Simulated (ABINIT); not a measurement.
# Phonon calculation of SrPb (part 2 of 2)

Continued. System: SrPb (Cmcm, 4 atoms in the cell). Method: Kohn-Sham DFT of a periodic cell, LDA, HGH LDA, no spin polarisation (ABINIT 10.8.3); cutoff 380.96 eV, 8×8×8 k-mesh, fermi-dirac of 0.136 eV. The structure derives from an entry of the Crystallography Open Database.

Geometry of the input (Å; fractional positions):
```
2.5090  -6.1150  0.0000
2.5090  6.1150  0.0000
0.0000  0.0000  4.6480
Pb 0.4220  0.5780  0.2500
Pb 0.5780  0.4220  0.7500
Sr 0.1320  0.8680  0.2500
Sr 0.8680  0.1320  0.7500
```

Log, continued
```
--------------------------------------------------------------------------------

 ==>  initialize data related to q vector <==

 The list of irreducible perturbations for this q vector is:
    1)    idir= 1    ipert=   1
    2)    idir= 3    ipert=   1
    3)    idir= 1    ipert=   3
    4)    idir= 3    ipert=   3

================================================================================

 The perturbation idir=   2  ipert=   1 is
 symmetric of a previously calculated perturbation.
 So, its SCF calculation is not needed.

 The perturbation idir=   1  ipert=   2 is
 symmetric of a previously calculated perturbation.
 So, its SCF calculation is not needed.

 The perturbation idir=   2  ipert=   2 is
 symmetric of a previously calculated perturbation.
 So, its SCF calculation is not needed.

 The perturbation idir=   3  ipert=   2 is
 symmetric of a previously calculated perturbation.
 So, its SCF calculation is not needed.

 The perturbation idir=   2  ipert=   3 is
 symmetric of a previously calculated perturbation.
 So, its SCF calculation is not needed.

 The perturbation idir=   1  ipert=   4 is
 symmetric of a previously calculated perturbation.
 So, its SCF calculation is not needed.

 The perturbation idir=   2  ipert=   4 is
 symmetric of a previously calculated perturbation.
 So, its SCF calculation is not needed.

 The perturbation idir=   3  ipert=   4 is
 symmetric of a previously calculated perturbation.
 So, its SCF calculation is not needed.

--------------------------------------------------------------------------------
 Perturbation wavevector (in red.coord.)   0.000000  0.000000  0.000000
 Perturbation : displacement of atom   1   along direction   1
 Found     2 symmetries that leave the perturbation invariant.
 symkpt : the number of k-points, thanks to the symmetries,
 is reduced to   170 .

--------------------------------------------------------------------------------

--------------------------------------------------------------------------------

 dfpt_looppert : total number of electrons, from k and k+q
  fully or partially occupied states are    1.200000E+01 and    1.200000E+01.
 Initialisation of the first-order wave-functions :
  ireadwf=   0

--- !BeginCycle
iteration_state: {dtset: 2, }
solver: {iscf: 7, nstep: 80, nline: 4, wfoptalg: 0, }
tolerances: {tolvrs: 1.00E-09, }
...

     iter   2DEtotal(Ha)        deltaE(Ha) residm    vres2
-ETOT  1   187.28527102219      2.153E+01 1.174E+00 5.599E+05
 ETOT  2   13.336691562255     -1.739E+02 3.276E-01 2.243E+04
 ETOT  3   6.5380035920882     -6.799E+00 1.141E-01 8.818E+02
 ETOT  4   6.2554228556453     -2.826E-01 1.713E-02 3.242E+01
 ETOT  5   6.2439919649731     -1.143E-02 6.604E-03 2.808E-01
 ETOT  6   6.2438678004770     -1.242E-04 2.705E-03 3.279E-02
 ETOT  7   6.2438557103989     -1.209E-05 9.164E-04 9.570E-04
 ETOT  8   6.2438552889007     -4.215E-07 5.674E-04 7.000E-05
 ETOT  9   6.2438552568013     -3.210E-08 1.893E-04 2.280E-06
 ETOT 10   6.2438552555950     -1.206E-09 1.236E-04 5.196E-08
 ETOT 11   6.2438552555645     -3.050E-11 4.064E-05 4.066E-09
 ETOT 12   6.2438552555599     -4.690E-12 2.731E-05 1.871E-10

 At SCF step   12       vres2   =  1.87E-10 < tolvrs=  1.00E-09 =>converged.
================================================================================

 ----iterations are completed or convergence reached----

 Mean square residual over all n,k,spin=   46.445E-09; max=  27.306E-06

 2DEtotal=    0.6243855256E+01 Ha. Also 2DEtotal=    0.169903957023E+03 eV
    (2DErelax=   -1.5951313917E+02 Ha. 2DEnonrelax=    1.6575699443E+02 Ha)
    (  non-var. 2DEtotal :    6.2438563852E+00 Ha)

--------------------------------------------------------------------------------
 Perturbation wavevector (in red.coord.)   0.000000  0.000000  0.000000
 Perturbation : displacement of atom   1   along direction   3
 Found     2 symmetries that leave the perturbation invariant.
 symkpt : the number of k-points, thanks to the symmetries,
 is reduced to   150 .

--------------------------------------------------------------------------------

--------------------------------------------------------------------------------

 dfpt_looppert : total number of electrons, from k and k+q
  fully or partially occupied states are    1.200000E+01 and    1.200000E+01.
 Initialisation of the first-order wave-functions :
  ireadwf=   0

--- !BeginCycle
iteration_state: {dtset: 2, }
solver: {iscf: 7, nstep: 80, nline: 4, wfoptalg: 0, }
tolerances: {tolvrs: 1.00E-09, }
...

     iter   2DEtotal(Ha)        deltaE(Ha) residm    vres2
-ETOT  1   25.528448749019     -5.072E+01 2.266E-01 4.511E+04
 ETOT  2   4.2332972799008     -2.130E+01 1.130E-01 1.824E+03
 ETOT  3   3.4034494179107     -8.298E-01 1.466E-02 4.469E+01
 ETOT  4   3.3825176653580     -2.093E-02 8.228E-04 5.238E-01
 ETOT  5   3.3822427053894     -2.750E-04 2.344E-04 2.591E-02
 ETOT  6   3.3822268798441     -1.583E-05 8.680E-05 7.086E-04
 ETOT  7   3.3822263654768     -5.144E-07 3.486E-05 1.284E-05
 ETOT  8   3.3822263507919     -1.468E-08 1.489E-05 8.045E-07
 ETOT  9   3.3822263498549     -9.371E-10 6.522E-06 1.782E-08
 ETOT 10   3.3822263498179     -3.699E-11 2.860E-06 3.363E-10

 At SCF step   10       vres2   =  3.36E-10 < tolvrs=  1.00E-09 =>converged.
================================================================================

 ----iterations are completed or convergence reached----

 Mean square residual over all n,k,spin=   91.303E-10; max=  28.596E-07

 2DEtotal=    0.3382226350E+01 Ha. Also 2DEtotal=    0.920350675762E+02 eV
    (2DErelax=   -7.2865144559E+01 Ha. 2DEnonrelax=    7.6247370909E+01 Ha)
    (  non-var. 2DEtotal :    3.3822246221E+00 Ha)

--------------------------------------------------------------------------------
 Perturbation wavevector (in red.coord.)   0.000000  0.000000  0.000000
 Perturbation : displacement of atom   3   along direction   1
 Found     2 symmetries that leave the perturbation invariant.
 symkpt : the number of k-points, thanks to the symmetries,
 is reduced to   170 .

--------------------------------------------------------------------------------

--------------------------------------------------------------------------------

 dfpt_looppert : total number of electrons, from k and k+q
  fully or partially occupied states are    1.200000E+01 and    1.200000E+01.
 Initialisation of the first-order wave-functions :
  ireadwf=   0

--- !BeginCycle
iteration_state: {dtset: 2, }
solver: {iscf: 7, nstep: 80, nline: 4, wfoptalg: 0, }
tolerances: {tolvrs: 1.00E-09, }
...

     iter   2DEtotal(Ha)        deltaE(Ha) residm    vres2
-ETOT  1   17.807607722892     -9.344E+01 4.441E-01 4.938E+04
 ETOT  2   3.6558938058839     -1.415E+01 9.029E-02 3.322E+03
 ETOT  3   2.6888082233851     -9.671E-01 1.991E-02 1.299E+02
 ETOT  4   2.6473187547511     -4.149E-02 5.246E-03 4.172E+00
 ETOT  5   2.6458483799210     -1.470E-03 2.814E-03 2.755E-02
 ETOT  6   2.6458355919157     -1.279E-05 8.843E-04 1.944E-03
 ETOT  7   2.6458347987063     -7.932E-07 7.939E-04 1.130E-04
 ETOT  8   2.6458347501111     -4.860E-08 2.523E-04 1.757E-06
 ETOT  9   2.6458347488646     -1.247E-09 2.255E-04 1.206E-07
 ETOT 10   2.6458347487903     -7.427E-11 7.202E-05 1.420E-09
 ETOT 11   2.6458347487882     -2.132E-12 6.418E-05 1.383E-10

 At SCF step   11       vres2   =  1.38E-10 < tolvrs=  1.00E-09 =>converged.
================================================================================

 ----iterations are completed or convergence reached----

 Mean square residual over all n,k,spin=   52.531E-09; max=  64.182E-06

 2DEtotal=    0.2645834749E+01 Ha. Also 2DEtotal=    0.719968312923E+02 eV
    (2DErelax=   -1.0860294408E+02 Ha. 2DEnonrelax=    1.1124877883E+02 Ha)
    (  non-var. 2DEtotal :    2.6458347055E+00 Ha)

--------------------------------------------------------------------------------
 Perturbation wavevector (in red.coord.)   0.000000  0.000000  0.000000
 Perturbation : displacement of atom   3   along direction   3
 Found     2 symmetries that leave the perturbation invariant.
 symkpt : the number of k-points, thanks to the symmetries,
 is reduced to   150 .

--------------------------------------------------------------------------------

--------------------------------------------------------------------------------

 dfpt_looppert : total number of electrons, from k and k+q
  fully or partially occupied states are    1.200000E+01 and    1.200000E+01.
 Initialisation of the first-order wave-functions :
  ireadwf=   0

--- !BeginCycle
iteration_state: {dtset: 2, }
solver: {iscf: 7, nstep: 80, nline: 4, wfoptalg: 0, }
tolerances: {tolvrs: 1.00E-09, }
...

     iter   2DEtotal(Ha)        deltaE(Ha) residm    vres2
-ETOT  1   2.0684218138012     -5.452E+01 1.780E-01 1.896E+03
 ETOT  2   1.2908996392953     -7.775E-01 3.902E-02 9.510E+01
 ETOT  3   1.2527377722579     -3.816E-02 5.027E-03 5.157E+00
 ETOT  4   1.2505748001636     -2.163E-03 3.010E-03 8.923E-02
 ETOT  5   1.2505323922358     -4.241E-05 6.295E-04 1.357E-03
 ETOT  6   1.2505315970130     -7.952E-07 4.442E-04 3.873E-05
 ETOT  7   1.2505315689784     -2.803E-08 7.974E-05 1.066E-06
 ETOT  8   1.2505315679913     -9.870E-10 6.460E-05 3.355E-08
 ETOT  9   1.2505315679489     -4.245E-11 1.455E-05 6.542E-10

 At SCF step    9       vres2   =  6.54E-10 < tolvrs=  1.00E-09 =>converged.
================================================================================

 ----iterations are completed or convergence reached----

 Mean square residual over all n,k,spin=   44.959E-09; max=  14.554E-06

 2DEtotal=    0.1250531568E+01 Ha. Also 2DEtotal=    0.340286975082E+02 eV
    (2DErelax=   -5.5341640975E+01 Ha. 2DEnonrelax=    5.6592172543E+01 Ha)
    (  non-var. 2DEtotal :    1.2505319684E+00 Ha)

================================================================================

 ---- first-order wavefunction calculations are completed ----

 ==> Compute Derivative Database <==

  Dynamical matrix, in cartesian coordinates,
   if specified in the inputs, asr has been imposed
     j1       j2             matrix element
  dir pert dir pert     real part    imaginary part

   1    1   1    1         0.0160692513         0.0000000000
   1    1   1    2         0.0009051050        -0.0000000000
   1    1   1    3        -0.0025718517         0.0000000000
   1    1   1    4        -0.0144025046        -0.0000000000

   2    1   2    1         0.0440539647         0.0000000000
   2    1   2    2        -0.0335186589        -0.0000000000
   2    1   2    3        -0.0078854880         0.0000000000
   2    1   2    4        -0.0026498179         0.0000000000

   3    1   3    1         0.0438398328        -0.0000000000
   3    1   3    2        -0.0324203788        -0.0000000000
   3    1   3    3        -0.0014301965         0.0000000000
   3    1   3    4        -0.0099892575        -0.0000000000

   1    2   1    1         0.0009051050         0.0000000000
   1    2   1    2         0.0160692513        -0.0000000000
   1    2   1    3        -0.0144025046         0.0000000000
   1    2   1    4        -0.0025718517         0.0000000000

   2    2   2    1        -0.0335186589         0.0000000000
   2    2   2    2         0.0440539647        -0.0000000000
   2    2   2    3        -0.0026498179        -0.0000000000
   2    2   2    4        -0.0078854880        -0.0000000000

   3    2   3    1        -0.0324203788         0.0000000000
   3    2   3    2         0.0438398328        -0.0000000000
   3    2   3    3        -0.0099892575         0.0000000000
   3    2   3    4        -0.0014301965         0.0000000000

   1    3   1    1        -0.0025718686        -0.0000000000
   1    3   1    2        -0.0144023655        -0.0000000000
   1    3   1    3         0.0194063013         0.0000000000
   1    3   1    4        -0.0024320671         0.0000000000

   2    3   2    1        -0.0078854909        -0.0000000000
   2    3   2    2        -0.0026497945         0.0000000000
   2    3   2    3         0.0165467757        -0.0000000000
   2    3   2    4        -0.0060114904         0.0000000000

   3    3   3    1        -0.0014302072        -0.0000000000
   3    3   3    2        -0.0099892575        -0.0000000000
   3    3   3    3         0.0162138540         0.0000000000
   3    3   3    4        -0.0047943893         0.0000000000

   1    4   1    1        -0.0144023655         0.0000000000
   1    4   1    2        -0.0025718686        -0.0000000000
   1    4   1    3        -0.0024320671        -0.0000000000
   1    4   1    4         0.0194063013         0.0000000000

   2    4   2    1        -0.0026497945        -0.0000000000
   2    4   2    2        -0.0078854909         0.0000000000
   2    4   2    3        -0.0060114904        -0.0000000000
   2    4   2    4         0.0165467757         0.0000000000

   3    4   3    1        -0.0099892575         0.0000000000
   3    4   3    2        -0.0014302072        -0.0000000000
   3    4   3    3        -0.0047943893        -0.0000000000
   3    4   3    4         0.0162138540         0.0000000000

  Phonon wavevector (reduced coordinates) :  0.00000  0.00000  0.00000
 Phonon energies in Hartree :
   0.000000E+00  0.000000E+00  0.000000E+00  1.422423E-04  3.063552E-04
   3.189516E-04  3.423380E-04  3.671475E-04  3.888638E-04  3.957819E-04
   4.602369E-04  4.650168E-04
 Phonon frequencies in cm-1    :
   0.000000E+00  0.000000E+00  0.000000E+00  3.121858E+01  6.723719E+01
   7.000178E+01  7.513451E+01  8.057956E+01  8.534573E+01  8.686409E+01
   1.010103E+02  1.020594E+02

== END DATASET(S) ==============================================================
================================================================================

 -outvars: echo values of variables after computation  --------
            acell      1.2490547341E+01  1.2490547341E+01  8.7834470273E+00 Bohr
           etotal1    -8.7823767801E+00
           etotal2     1.2505315679E+00
            fcart1    -2.0580443752E-19  6.8761415573E-03 -0.0000000000E+00
                       2.0580443752E-19 -6.8761415573E-03 -0.0000000000E+00
                      -1.3076660146E-20  7.9075263067E-04 -0.0000000000E+00
                       1.3076660146E-20 -7.9075263067E-04 -0.0000000000E+00
            fcart2     0.0000000000E+00  0.0000000000E+00  0.0000000000E+00
                       0.0000000000E+00  0.0000000000E+00  0.0000000000E+00
                       0.0000000000E+00  0.0000000000E+00  0.0000000000E+00
                       0.0000000000E+00  0.0000000000E+00  0.0000000000E+00
            rprim      3.7959288070E-01 -9.2515363310E-01  0.0000000000E+00
                       3.7959288070E-01  9.2515363310E-01  0.0000000000E+00
                       0.0000000000E+00  0.0000000000E+00  1.0000000000E+00
           strten1     1.1733751238E-04  1.0373297109E-04  1.1597025624E-04
                       0.0000000000E+00  0.0000000000E+00  0.0000000000E+00
           strten2     0.0000000000E+00  0.0000000000E+00  0.0000000000E+00
                       0.0000000000E+00  0.0000000000E+00  0.0000000000E+00
           xangst      2.5089999982E+00  9.5393999931E-01  1.1619999992E+00
                       2.5089999982E+00 -9.5393999931E-01  3.4859999977E+00
                       2.5089999982E+00  4.5006399967E+00  1.1619999992E+00
                       2.5089999982E+00 -4.5006399967E+00  3.4859999977E+00
             xred      4.2200000000E-01  5.7800000000E-01  2.5000000000E-01
                       5.7800000000E-01  4.2200000000E-01  7.5000000000E-01
                       1.3200000000E-01  8.6800000000E-01  2.5000000000E-01
                       8.6800000000E-01  1.3200000000E-01  7.5000000000E-01
 Calculation completed.
```

File anaddb.abo
```
.Version 10.8.3 of ANADDB
================================================================================

 -outvars_anaddb: echo values of input variables ----------------------

 Miscellaneous information :
         asr         2
      chneut         0
 First list of wavevector (reduced coord.) :
       nph1l         1
       qph1l
                     0.00000000E+00  0.00000000E+00  0.00000000E+00    1.000E+00

================================================================================

 read the DDB information and perform some checks

  ==== Info on the Cryst% object ====
 Real(R)+Recip(G) space primitive vectors, cartesian coordinates (Bohr,Bohr^-1):
 R(1)=  4.7413228-11.5556753  0.0000000  G(1)=  0.1054558 -0.0432688  0.0000000
 R(2)=  4.7413228 11.5556753  0.0000000  G(2)=  0.1054558  0.0432688  0.0000000
 R(3)=  0.0000000  0.0000000  8.7834470  G(3)=  0.0000000  0.0000000  0.1138505
 Unit cell volume ucvol=  9.6247584E+02 bohr^3
 Angles (23,13,12)=  9.00000000E+01  9.00000000E+01  1.35383066E+02 degrees
 Time-reversal symmetry is present
 Reduced atomic positions [iatom, xred, symbol]:
    1)    0.4220000  0.5780000  0.2500000  Pb
    2)    0.5780000  0.4220000  0.7500000  Pb
    3)    0.1320000  0.8680000  0.2500000  Sr
    4)    0.8680000  0.1320000  0.7500000  Sr

 DDB file with 3 blocks has been read.

================================================================================

 Treat the first list of vectors

  Phonon wavevector (reduced coordinates) :  0.00000  0.00000  0.00000
 Phonon energies in Hartree :
   0.000000E+00  0.000000E+00  0.000000E+00  1.422423E-04  3.063552E-04
   3.189516E-04  3.423380E-04  3.671475E-04  3.888638E-04  3.957819E-04
   4.602369E-04  4.650168E-04
 Phonon frequencies in cm-1    :
   0.000000E+00  0.000000E+00  0.000000E+00  3.121858E+01  6.723719E+01
   7.000178E+01  7.513451E+01  8.057956E+01  8.534573E+01  8.686409E+01
   1.010103E+02  1.020594E+02

 Analysis of degeneracies and characters (maximum tolerance=1.00E-06 a.u.)
 For each vibration mode, or group of modes if degenerate,
 the characters are given for each symmetry operation (see the list in the log file).
 Symmetry characters of vibration mode #   1
       degenerate with vibration modes #   2 to    3
  3.0 -3.0 -1.0  1.0 -1.0  1.0 -1.0  1.0
 Symmetry characters of vibration mode #   4
  1.0  1.0 -1.0 -1.0  1.0  1.0 -1.0 -1.0
 Symmetry characters of vibration mode #   5
  1.0 -1.0 -1.0  1.0 -1.0  1.0  1.0 -1.0
 Symmetry characters of vibration mode #   6
  1.0 -1.0 -1.0  1.0  1.0 -1.0 -1.0  1.0
 Symmetry characters of vibration mode #   7
  1.0  1.0  1.0  1.0 -1.0 -1.0 -1.0 -1.0
 Symmetry characters of vibration mode #   8
  1.0  1.0  1.0  1.0  1.0  1.0  1.0  1.0
 Symmetry characters of vibration mode #   9
  1.0 -1.0  1.0 -1.0 -1.0  1.0 -1.0  1.0
 Symmetry characters of vibration mode #  10
  1.0  1.0 -1.0 -1.0  1.0  1.0 -1.0 -1.0
 Symmetry characters of vibration mode #  11
  1.0  1.0  1.0  1.0  1.0  1.0  1.0  1.0
 Symmetry characters of vibration mode #  12
  1.0  1.0  1.0  1.0 -1.0 -1.0 -1.0 -1.0

================================================================================

 anaddb : the run completed successfully.
```

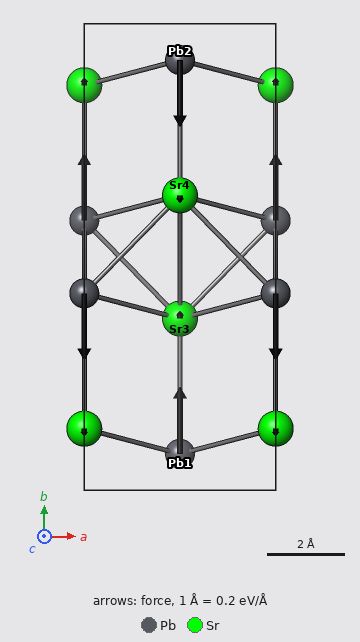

Forces on the atoms as black arrows (ball-and-stick view of the cell 2 times as large as that of the calculation, set on its symmetry axes, along the c axis; atoms are numbered from 1 in the order of the input). The largest act on Pb1, Pb2 (0.35 eV/Å). The geometry is not a stationary point of this energy.

Results in brief

```tsv
quantity	value
outcome	converged
space group (tolerance 0.01 Å)	Cmcm (63)
electrons treated	12
free energy	−238.9806 eV
Fermi energy	1.647 eV
gap on the k-point mesh	none (metallic)
pressure	−3.31 GPa
largest force (length of the vector)	0.354 eV/Å
hardware	1 thread of Arm Neoverse V1, 24 GiB of memory available, shared host
wall time	16 min
peak memory	0.34 GiB
```

Notes

Points of doubt noted for this run: atoms not at rest. Spin–orbit coupling is left out, which matters for Pb.
